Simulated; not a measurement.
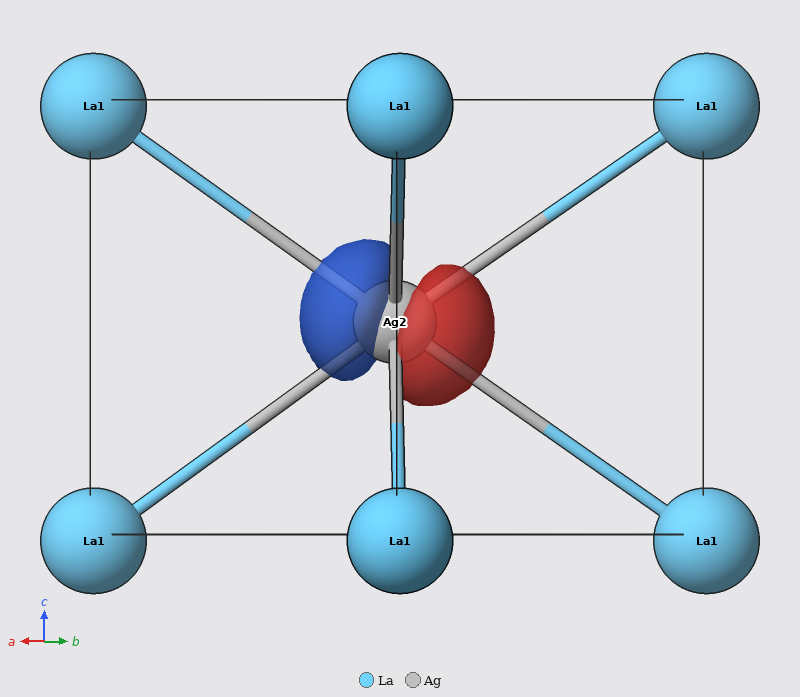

LaAg: one atom of the 2-atom cell (and its periodic copies) was moved a little. Density after less density before, blue at +0.4 and red at −0.4 e/Å³, seen along [110]; cell a = 3.81 Å, b = 3.81 Å, c = 3.82 Å, α = 90.00°, β = 90.00°, γ = 90.00°. The lobes lie largely inside the PAW sphere, where the density is a smoothed one.

Space group P4/mmm. The cell comes from a database of computed structures, not from a measurement.

These are results of DFT PBE, scalar-relativistic, plane waves, PAW, not measurements.

**Which atom moved, and which way?**

Ag2 moved towards the blue lobe, to the left in the picture. In the run the shift was 0.05 Å roughly along [1 −1 0] in the axes of the cell drawn.

**What restoring force does the calculation give for this move?**

The force on it changes by 0.11 eV/Å along the move, against it: a stiffness of about 2.1 eV/Å² for this sublattice shift.

Timing: of two timed runs behind this (inputs of 2 atoms), the shorter took 25 s of wall time and the longer 94 s, on one thread of Arm Neoverse N1. The hosts were shared, so the times are rough. The program was a development build.
